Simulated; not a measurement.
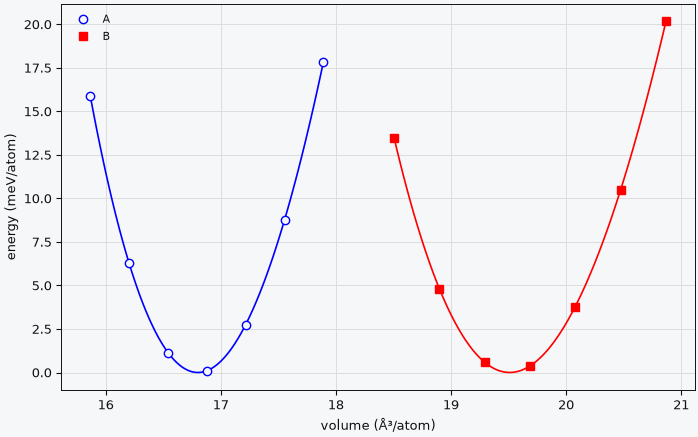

The figure compares two calculations of the energy against volume, each curve from its own zero. The first is for SrC₂, space group R-3m (No. 166).

The cell holds 3 atoms.

Computed with an electronic-structure code: plane-wave DFT, no spin polarisation; energies at scaled volumes of the given cell, shape and fractions fixed, counted from the fit's minimum, third-order Birch-Murnaghan fit. Level: PBE.

k mesh 7×7×7; occupations Fermi–Dirac; smearing width 0.05 eV; potentials built-in PAW; wave cutoff 420 eV; density cutoff 1680 eV.

In the second, Sr is replaced by Ba on all its sites, which gives BaC₂ in the same structure.

### Which of A and B is the second calculation, and what did the change do?

B. The equilibrium volume rises from 16.80 to 19.51 Å³/atom (+16 %) and the bulk modulus falls from 89.3 to 76.5 GPa (−14 %).

For both, limits of the calculation: the atomic fractions, and in a volume scan the shape, are frozen while scaling, which makes layered, chain and framework solids too stiff.

V0 and the bulk modulus come from third-order Birch–Murnaghan fits.

Run times: of two timed runs behind this (PBE equation of state; inputs of 3 atoms), the shorter took 8 s of wall time and the longer 8.3 s, on 2 threads of Arm Neoverse V1 or Arm Neoverse V2. The hosts were shared with other jobs. The program was a development build.
